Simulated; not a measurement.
Geometry relaxation, with input and output: CrCuO$_{2}$ (part 1 of 3)

CrCuO$_{2}$ (C2/m, 8 atoms in the cell), computed with DFT r2SCAN, scalar-relativistic, plane waves, PAW, spin-polarised.

The structure derives from an entry of the Crystallography Open Database. Figures and captions count atoms from 1; the log counts them from 0 in places.

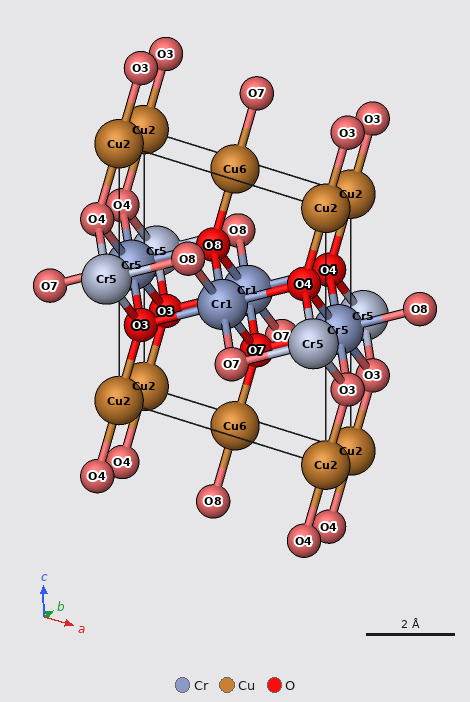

**Figure 1.** The structure as given in the input (ball-and-stick view of the cell of the calculation, seen at an oblique angle; neighbours outside the cell are drawn fainter; atoms are numbered from 1 in the order of the input).

Summary:

```json
{"quantity": "outcome", "value": "converged"}
{"quantity": "space group (tolerance 0.01 Å)", "value": "C2/m (12)"}
{"quantity": "electrons treated", "value": "90"}
{"quantity": "free energy", "value": "−22305.8519 eV"}
{"quantity": "Fermi energy", "value": "13.217 eV"}
{"quantity": "gap on the k-point mesh", "value": "1.93 eV"}
{"quantity": "net moment of the cell", "value": "0.00 μB"}
{"quantity": "integrated absolute moment", "value": "6.00 μB"}
{"quantity": "pressure", "value": "6.90 GPa"}
{"quantity": "final volume", "value": "83.11 Å³"}
{"quantity": "largest force (length of the vector) at the end", "value": "0.008 eV/Å"}
{"quantity": "final cell", "value": "a = 4.974 Å, b = 2.933 Å, c = 5.920 Å, α = 90.00°, β = 105.74°, γ = 90.00°"}
{"quantity": "hardware", "value": "4 threads of Arm Neoverse V2, 24 GiB of memory available, shared host"}
{"quantity": "wall time", "value": "99 s (CPU time 6.5 min)"}
{"quantity": "peak memory", "value": "1.1 GiB"}
```

Notes:

Semilocal DFT without U tends to delocalise the d electrons of such compounds and to underestimate the gap. The cell is under a pressure of 6.9 GPa at this level, so it is not at its volume of zero pressure.

The input:
```yaml
crystal:
  lattice:
    - [-4.3276740464, -2.4985837757, 0.0196063842]
    - [1.4683786331, -2.5433063973, 0.0]
    - [1.4240143926, 0.8221550929, 5.6567485094]
  atoms:
    - { symbol: Cr, position: [0.5, 0.0, 1.5], spin: 2.63 }
    - { symbol: Cu, position: [0.0, 0.0, 0.0], spin: -0.05 }
    - { symbol: O, position: [0.1055532708, 0.0, 0.3209211209] }
    - { symbol: O, position: [0.8944467292, 0.0, 2.6790788791] }
    - { symbol: Cr, position: [1.0, 0.5, 1.5], spin: -2.63 }
    - { symbol: Cu, position: [0.5, 0.5, 0.0], spin: 0.05 }
    - { symbol: O, position: [0.6055532714, 0.5, 0.3209211213] }
    - { symbol: O, position: [1.3944467286, 0.5, 2.6790788787] }
basis:
  ecutwfc: 500
  ecutrho_ratio: 4
kpoints:
  mp_grid: { grid: [6, 8, 4] }
hamiltonian:
  xc: r2scan
scf:
  occupations: { method: gaussian, width: 0.05 }
output:
  forces: true
  stress: true
  eigenvalues: true
  populations: true
magnetization:
  spin_polarized: true
relax:
  f_tol: 0.01
  max_steps: 40
  cell: { stress_tol: 0.1, fix: [volume] }
```

Run as:
```bash
dft run input.yaml --threads 4 --pin off --max-ram 10240MiB --backend cpu --events-out ev --progress --plain --runs-dir out
```

The program's output:
```
Engine: dft, aarch64-unknown-linux-gnu
Pseudopotentials: kind: paw
Pseudopotential: Cr, paw, valence charge 14, recommended cutoff 500 eV (meta_gga), Cr.paw
Pseudopotential: Cu, paw, valence charge 19, recommended cutoff 500 eV (meta_gga), Cu.paw
Pseudopotential: O, paw, valence charge 6, recommended cutoff 500 eV (meta_gga), O.paw
Functional definition: r2SCAN
  parameter k0 = 0.174
  parameter k1 = 0.065
  parameter a1 = 4.9479
  exchange = r2scan_x(k0 = k0, k1 = k1, a1 = a1)
  correlation = r2scan_c
Crystal: 8 atoms, lattice volume = 83.110 Å³
Basis set: ecut = 500 eV, 2099 PW (Γ), exchange–correlation on 160×96×180 points (64 copies of the dense FFT grid, shifted against one another)
Bands: 58, of which v1, the nominal top of the filled ones, is band 45 counted from 1 (44 counted from 0)
Symmetry: 4 space group operations
Space group: P2/m (ITA 10), of the structure as read, at distance tolerance 4.4e-5 Å
Magnetic group: BNS 10.49 (UNI 56), of the structure as read, at distance tolerance 4.4e-5 Å
k-points: 70 of 192
Non-local potential: Cr, projectors of the file, l = 0: 3, l = 1: 2, l = 2: 3, l = 3: 1
Non-local potential: Cu, projectors of the file, l = 0: 3, l = 1: 2, l = 2: 3, l = 3: 1
Non-local potential: O, projectors of the file, l = 0: 2, l = 1: 2, l = 2: 1
PAW form: soft (Blöchl's): semilocal exchange-correlation on the pseudo side does not see the compensation charge
PAW frozen core: Cr, regenerated for the run's functional (the file was generated under x = pbe(κ = 0.804, μ = 0.2195149727645171), c = pbe(β = 0.06672455060314922))
PAW frozen core: Cu, regenerated for the run's functional (the file was generated under x = pbe(κ = 0.804, μ = 0.2195149727645171), c = pbe(β = 0.06672455060314922))
PAW frozen core: O, regenerated for the run's functional (the file was generated under x = pbe(κ = 0.804, μ = 0.2195149727645171), c = pbe(β = 0.06672455060314922))
PAW one-centre angular grid: Cr, 590 points (default); XC on 160 Gauss nodes
PAW one-centre angular grid: Cu, 590 points (default); XC on 160 Gauss nodes
PAW one-centre angular grid: O, 302 points (default); XC on 160 Gauss nodes
Initial density: superposition of atomic densities (chi_scale 0.1, normalization cell, long waves kept (reshape's long-wave potential 0.31 eV rms))
Starting moments: Σ|m| = 5.36 μB on 4 of 8 sites
Starting magnetic order: antiferromagnet; a translation exchanges its spin sublattices: spin-degenerate at every k-point
Initial wavefunctions: pseudopotential atomic-orbital guess
Functional: x = r2scan, c = r2scan; τ floored in thin density (d = 2e-4 eV/Å³)
WARN: the translation (0.5, 0.5, 0) carries every atom to within crystal.symmetry.tolerance of an atom of its element with the starting moment reversed, but both spin channels are solved: site 3 translated lies 7.21e-10 (fractional; 3.26e-9 Å) from site 7 (counted from 0 in this solve's list of atoms, which can differ from the deck's where the deck declares a space group, asks for a supercell or sets defects), and one channel is solved only where every such distance is under 5.68e-14 (fractional). A two-channel solve makes about twice the Hamiltonian applications of a one-channel solve. Where the deck types every atom, coordinates typed digit for digit as the partner's plus the translation, between 0 and 1 (0.2553 and 0.7553), lie under that distance; relaxed ones, or ones converted from Cartesian, may not. crystal.symmetry.spin_inversion_symmetry: false solves both channels without this notice (see the input reference for what else it changes)
SCF iter   1: F=—  HF=-22304.607836 eV  |F-HF|=—  |Δ(HF+E_count)|=         —  Δρ=5.03e-2 (↑5.03e-2 ↓5.03e-2)  dr2=3.82e0  dr2_τ=1.25e-1  dr2_m=8.96e-1  M=0.000 μB ∫|m|=5.628 μB  β_m=0.30  ethr=3.10e-3  ⟨swp⟩=5.1  Hψ=24938  notcnv=0  defer=45
Mixer restart at iter 1: flushing history
preconditioner: auto → Resta (q_TF=auto, 2.765 Å⁻¹)  ε∞=8.3  [insulator: Δε(μ)=0.796 eV  Ē_g=11.501 eV  σ=0.050 eV  W_gap=1.00  n_scr=30 (ndim 8)  ℏωp=31.0 eV  f_vac=0.000  D(μ)=0.00/eV (n_scr^D=0)  ε∞_Penn≈8.3]
spin=Collinear: Resta preconditioning applied to the charge; magnetization (m = ρ↑ − ρ↓) channel mixes plain (no charge-response kernel on spin).
SCF iter   2: F=—  HF=-22305.048275 eV  |F-HF|=—  |Δ(HF+E_count)|=   4.40e-1  Δρ=3.76e-2 (↑3.76e-2 ↓3.76e-2)  dr2=1.03e0  dr2_τ=3.58e-2  dr2_m=6.70e-1  M=0.000 μB ∫|m|=5.772 μB  β_m=0.30  ethr=3.10e-3  ⟨swp⟩=2.0  Hψ=12370  notcnv=0  defer=580  κ⁻¹=1.0e0(r=1)
SCF iter   3: F=—  HF=-22305.446448 eV  |F-HF|=—  |Δ(HF+E_count)|=   3.98e-1  Δρ=2.61e-2 (↑2.61e-2 ↓2.61e-2)  dr2=4.27e-1  dr2_τ=2.05e-2  dr2_m=3.47e-1  M=0.000 μB ∫|m|=5.863 μB  β_m=0.30  ethr=1.15e-3  ⟨swp⟩=2.0  Hψ=11234  notcnv=0  defer=566  κ⁻¹=1.1e-1(r=2)
SCF iter   4: F=—  HF=-22305.835146 eV  |F-HF|=—  |Δ(HF+E_count)|=   3.89e-1  Δρ=9.20e-3 (↑9.20e-3 ↓9.20e-3)  dr2=1.04e-1  dr2_τ=2.70e-3  dr2_m=1.96e-2  M=0.000 μB ∫|m|=5.967 μB  β_m=0.30  ethr=4.75e-4  ⟨swp⟩=2.0  Hψ=15448  notcnv=0  defer=566  κ⁻¹=2.0e-2(r=3)
SCF iter   5: F=—  HF=-22305.845808 eV  |F-HF|=—  |Δ(HF+E_count)|=         —  Δρ=3.60e-3 (↑3.60e-3 ↓3.60e-3)  dr2=3.05e-2  dr2_τ=2.59e-4  dr2_m=4.98e-4  M=0.000 μB ∫|m|=5.984 μB  β_m=0.30  ethr=1.15e-4  ⟨swp⟩=3.0  Hψ=16444  notcnv=0  defer=562
Mixer restart at iter 5: flushing history
SCF iter   6: F=—  HF=-22305.845678 eV  |F-HF|=—  |Δ(HF+E_count)|=   1.30e-4  Δρ=2.51e-3 (↑2.51e-3 ↓2.51e-3)  dr2=1.69e-2  dr2_τ=1.72e-4  dr2_m=2.39e-4  M=0.000 μB ∫|m|=5.983 μB  β_m=0.30  ethr=3.39e-5  ⟨swp⟩=2.0  Hψ=9368  notcnv=0  defer=562  κ⁻¹=1.0e0(r=1)
SCF iter   7: F=—  HF=-22305.846837 eV  |F-HF|=—  |Δ(HF+E_count)|=   1.16e-3  Δρ=6.29e-4 (↑6.29e-4 ↓6.29e-4)  dr2=2.15e-3  dr2_τ=1.06e-5  dr2_m=9.50e-6  M=0.000 μB ∫|m|=5.984 μB  β_m=0.30  ethr=1.88e-5  ⟨swp⟩=2.2  Hψ=11566  notcnv=0  defer=562  κ⁻¹=1.2e-2(r=2)
SCF iter   8: F=—  HF=-22305.847301 eV  |F-HF|=—  |Δ(HF+E_count)|=   4.65e-4  Δρ=9.86e-4 (↑9.86e-4 ↓9.86e-4)  dr2=1.87e-3  dr2_τ=7.60e-6  dr2_m=1.66e-5  M=0.000 μB ∫|m|=5.986 μB  β_m=0.30  ethr=2.39e-6  ⟨swp⟩=2.0  Hψ=10758  notcnv=0  defer=562  κ⁻¹=7.5e-3(r=3)
SCF iter   9: F=—  HF=-22305.847410 eV  |F-HF|=—  |Δ(HF+E_count)|=   1.08e-4  Δρ=5.17e-4 (↑5.17e-4 ↓5.17e-4)  dr2=6.38e-4  dr2_τ=1.87e-6  dr2_m=1.67e-6  M=0.000 μB ∫|m|=5.987 μB  β_m=0.30  ethr=2.08e-6  ⟨swp⟩=1.5  Hψ=8230  notcnv=0  defer=562  κ⁻¹=2.2e-3(r=4)
SCF iter  10: F=—  HF=-22305.847294 eV  |F-HF|=—  |Δ(HF+E_count)|=   1.16e-4  Δρ=2.03e-4 (↑2.03e-4 ↓2.03e-4)  dr2=1.02e-4  dr2_τ=7.65e-7  dr2_m=4.96e-7  M=0.000 μB ∫|m|=5.987 μB  β_m=0.30  ethr=7.09e-7  ⟨swp⟩=1.0  Hψ=8124  notcnv=0  defer=562  κ⁻¹=4.0e-4(r=5)
SCF iter  11: F=—  HF=-22305.847263 eV  |F-HF|=—  |Δ(HF+E_count)|=   3.05e-5  Δρ=9.98e-5 (↑9.98e-5 ↓9.98e-5)  dr2=2.03e-5  dr2_τ=3.05e-7  dr2_m=1.45e-7  M=0.000 μB ∫|m|=5.987 μB  β_m=0.30  ethr=1.14e-7  ⟨swp⟩=1.0  Hψ=8124  notcnv=0  defer=562  κ⁻¹=1.3e-4(r=6)
SCF iter  12: F=—  HF=-22305.847299 eV  |F-HF|=—  |Δ(HF+E_count)|=   3.60e-5  Δρ=8.34e-5 (↑8.33e-5 ↓8.34e-5)  dr2=9.35e-6  dr2_τ=4.96e-8  dr2_m=3.25e-8  M=0.000 μB ∫|m|=5.986 μB  β_m=0.30  ethr=2.26e-8  ⟨swp⟩=2.0  Hψ=14420  notcnv=0  defer=562  κ⁻¹=4.6e-6(r=7)
SCF iter  13: F=—  HF=-22305.847308 eV  |F-HF|=—  |Δ(HF+E_count)|=   8.79e-6  Δρ=5.43e-5 (↑5.43e-5 ↓5.43e-5)  dr2=5.06e-6  dr2_τ=1.76e-8  dr2_m=1.07e-8  M=0.000 μB ∫|m|=5.986 μB  β_m=0.30  ethr=1.04e-8  ⟨swp⟩=2.0  Hψ=9868  notcnv=0  defer=562  κ⁻¹=1.8e-6(r=8)
SCF iter  14: F=—  HF=-22305.847310 eV  |F-HF|=—  |Δ(HF+E_count)|=   1.85e-6  Δρ=2.80e-5 (↑2.80e-5 ↓2.80e-5)  dr2=1.79e-6  dr2_τ=4.25e-9  dr2_m=5.96e-9  M=0.000 μB ∫|m|=5.986 μB  β_m=0.30  ethr=5.62e-9  ⟨swp⟩=2.0  Hψ=9860  notcnv=0  defer=562  κ⁻¹=8.1e-7(r=8)
SCF iter  15: F=—  HF=-22305.847309 eV  |F-HF|=—  |Δ(HF+E_count)|=   3.85e-7  Δρ=5.44e-6 (↑5.44e-6 ↓5.44e-6)  dr2=7.73e-8  dr2_τ=5.61e-10  dr2_m=1.08e-9  M=0.000 μB ∫|m|=5.986 μB  β_m=0.30  ethr=1.98e-9  ⟨swp⟩=1.1  Hψ=8138  notcnv=0  defer=562  κ⁻¹=2.6e-6(r=8)
SCF iter  16: F=-22305.847309 eV  HF=-22305.847309 eV  |F-HF|=8.15e-9  |Δ(HF+E_count)|=   3.37e-8  Δρ=3.99e-6 (↑3.99e-6 ↓3.95e-6)  dr2=3.42e-8  dr2_τ=1.67e-10  dr2_m=5.16e-10  M=0.000 μB ∫|m|=5.986 μB  ethr=8.59e-11  ⟨swp⟩=8.2  Hψ=29445  notcnv=0
SCF 1 converged in 16 iterations: F = -22305.847309 eV  dr2 = 3.42e-8
  greatest PAW one-centre occupation: 1.000 electrons in one spin orbital (limit 2), on the Cr atom at site 4 (counted from 0), in its partial waves of l = 0
relax step   1: F+E_penalty+E_count = -22305.84730945 eV  Δ(F+E_penalty+E_count) = +0.000e0 eV  max|allowed force component| = 8.413e-2 eV/Å  Δτ_max = 0.0000 Å  P = +7.774 GPa  Ω = 83.110 Å³  fix = [volume]  reactions: volume +7.774 GPa  (16 SCF iters, dr2 threshold 1.00e-7 eV, accepted)
Basis set: ecut = 500 eV, 2105 PW (Γ), exchange–correlation on 160×96×180 points (64 copies of the dense FFT grid, shifted against one another)
Initial density: handed on by an earlier stage of this run
Starting moments: Σ|m| = 5.36 μB on 4 of 8 sites; this step starts from the density that it was given
Initial wavefunctions: those handed on with the density
the translation (0.5, 0.5, 0) carries every atom to within crystal.symmetry.tolerance of an atom of its element with the starting moment reversed, but both spin channels are solved: site 7 translated lies 2.73e-8 (fractional; 1.44e-7 Å) from site 3 (counted from 0 in this solve's list of atoms, which can differ from the deck's where the deck declares a space group, asks for a supercell or sets defects), and one channel is solved only where every such distance is under 5.68e-14 (fractional). A two-channel solve makes about twice the Hamiltonian applications of a one-channel solve. Where the deck types every atom, coordinates typed digit for digit as the partner's plus the translation, between 0 and 1 (0.2553 and 0.7553), lie under that distance; relaxed ones, or ones converted from Cartesian, may not. crystal.symmetry.spin_inversion_symmetry: false solves both channels without this notice (see the input reference for what else it changes)
iter 1 solved again at ethr=5.09e-7 eV; its pass at ethr=3.10e-3 eV (dr2=4.58e-4 eV) is discarded
SCF iter   1: F=—  HF=-22305.849831 eV  |F-HF|=—  |Δ(HF+E_count)|=         —  Δρ=5.48e-4 (↑5.48e-4 ↓5.48e-4)  dr2=4.36e-4  dr2_τ=1.19e-3  dr2_m=7.05e-5  M=0.000 μB ∫|m|=5.985 μB  β_m=0.30  ethr=5.09e-7  ⟨swp⟩=2.0  Hψ=32100  notcnv=0
preconditioner: auto → Resta (q_TF=auto, 2.765 Å⁻¹)  ε∞=8.5  [insulator: Δε(μ)=1.931 eV  Ē_g=11.328 eV  σ=0.050 eV  W_gap=1.00  n_scr=30 (ndim 8)  ℏωp=31.0 eV  f_vac=0.009  D(μ)=0.00/eV (n_scr^D=0)  ε∞_Penn≈8.5]
spin=Collinear: Resta preconditioning applied to the charge; magnetization (m = ρ↑ − ρ↓) channel mixes plain (no charge-response kernel on spin).
SCF iter   2: F=—  HF=-22305.850944 eV  |F-HF|=—  |Δ(HF+E_count)|=   1.11e-3  Δρ=3.73e-4 (↑3.73e-4 ↓3.73e-4)  dr2=1.37e-4  dr2_τ=5.43e-6  dr2_m=3.81e-5  M=0.000 μB ∫|m|=5.985 μB  β_m=0.30  ethr=4.85e-7  ⟨swp⟩=2.0  Hψ=14140  notcnv=0  κ⁻¹=1.0e0(r=1)
SCF iter   3: F=—  HF=-22305.850983 eV  |F-HF|=—  |Δ(HF+E_count)|=   3.93e-5  Δρ=2.50e-4 (↑2.50e-4 ↓2.50e-4)  dr2=6.40e-5  dr2_τ=2.60e-6  dr2_m=2.04e-5  M=0.000 μB ∫|m|=5.985 μB  β_m=0.30  ethr=1.53e-7  ⟨swp⟩=2.4  Hψ=10530  notcnv=0  κ⁻¹=3.1e-2(r=2)
SCF iter   4: F=—  HF=-22305.851030 eV  |F-HF|=—  |Δ(HF+E_count)|=   4.62e-5  Δρ=1.49e-4 (↑1.49e-4 ↓1.49e-4)  dr2=2.20e-5  dr2_τ=7.86e-7  dr2_m=7.05e-6  M=0.000 μB ∫|m|=5.985 μB  β_m=0.30  ethr=7.11e-8  ⟨swp⟩=2.1  Hψ=11404  notcnv=0  κ⁻¹=1.3e-2(r=3)
SCF iter   5: F=—  HF=-22305.851058 eV  |F-HF|=—  |Δ(HF+E_count)|=   2.84e-5  Δρ=6.53e-5 (↑6.53e-5 ↓6.53e-5)  dr2=7.53e-6  dr2_τ=1.20e-7  dr2_m=8.78e-7  M=0.000 μB ∫|m|=5.985 μB  β_m=0.30  ethr=2.44e-8  ⟨swp⟩=2.0  Hψ=14126  notcnv=0  κ⁻¹=9.4e-4(r=4)
SCF iter   6: F=—  HF=-22305.851070 eV  |F-HF|=—  |Δ(HF+E_count)|=   1.17e-5  Δρ=2.65e-5 (↑2.65e-5 ↓2.65e-5)  dr2=1.86e-6  dr2_τ=1.20e-8  dr2_m=8.78e-8  M=0.000 μB ∫|m|=5.985 μB  β_m=0.30  ethr=8.36e-9  ⟨swp⟩=2.0  Hψ=12922  notcnv=0  κ⁻¹=3.6e-5(r=5)
SCF iter   7: F=—  HF=-22305.851072 eV  |F-HF|=—  |Δ(HF+E_count)|=   1.84e-6  Δρ=1.45e-5 (↑1.45e-5 ↓1.45e-5)  dr2=5.43e-7  dr2_τ=6.01e-9  dr2_m=3.48e-8  M=0.000 μB ∫|m|=5.985 μB  β_m=0.30  ethr=2.07e-9  ⟨swp⟩=2.1  Hψ=11501  notcnv=0  κ⁻¹=2.0e-5(r=6)
SCF iter   8: F=-22305.851072 eV  HF=-22305.851072 eV  |F-HF|=8.51e-9  |Δ(HF+E_count)|=   1.36e-7  Δρ=1.34e-5 (↑1.34e-5 ↓1.34e-5)  dr2=2.67e-7  dr2_τ=8.10e-9  dr2_m=1.80e-8  M=0.000 μB ∫|m|=5.985 μB  ethr=6.03e-10  ⟨swp⟩=2.0  Hψ=29009  notcnv=0
SCF 2 converged in 8 iterations: F = -22305.851072 eV  dr2 = 2.67e-7
  greatest PAW one-centre occupation: 1.000 electrons in one spin orbital (limit 2), on the Cr atom at site 0 (counted from 0), in its partial waves of l = 0
relax step   2: F+E_penalty+E_count = -22305.85107173 eV  Δ(F+E_penalty+E_count) = -3.762e-3 eV  max|allowed force component| = 4.830e-3 eV/Å  Δτ_max = 0.0048 Å  P = +7.248 GPa  Ω = 83.110 Å³  energy of the carried Pulay correction = +5.412e-17 eV  fix = [volume]  reactions: volume +7.248 GPa  (8 SCF iters, dr2 threshold 8.00e-7 eV, accepted)
Basis set: ecut = 500 eV, 2115 PW (Γ), exchange–correlation on 160×96×180 points (64 copies of the dense FFT grid, shifted against one another)
the translation (0.5, 0.5, 0) carries every atom to within crystal.symmetry.tolerance of an atom of its element with the starting moment reversed, but both spin channels are solved: site 6 translated lies 3.77e-8 (fractional; 2.07e-7 Å) from site 2 (counted from 0 in this solve's list of atoms, which can differ from the deck's where the deck declares a space group, asks for a supercell or sets defects), and one channel is solved only where every such distance is under 5.68e-14 (fractional). A two-channel solve makes about twice the Hamiltonian applications of a one-channel solve. Where the deck types every atom, coordinates typed digit for digit as the partner's plus the translation, between 0 and 1 (0.2553 and 0.7553), lie under that distance; relaxed ones, or ones converted from Cartesian, may not. crystal.symmetry.spin_inversion_symmetry: false solves both channels without this notice (see the input reference for what else it changes)
iter 1 solved again at ethr=1.47e-7 eV; its pass at ethr=3.10e-3 eV (dr2=1.32e-4 eV) is discarded
```
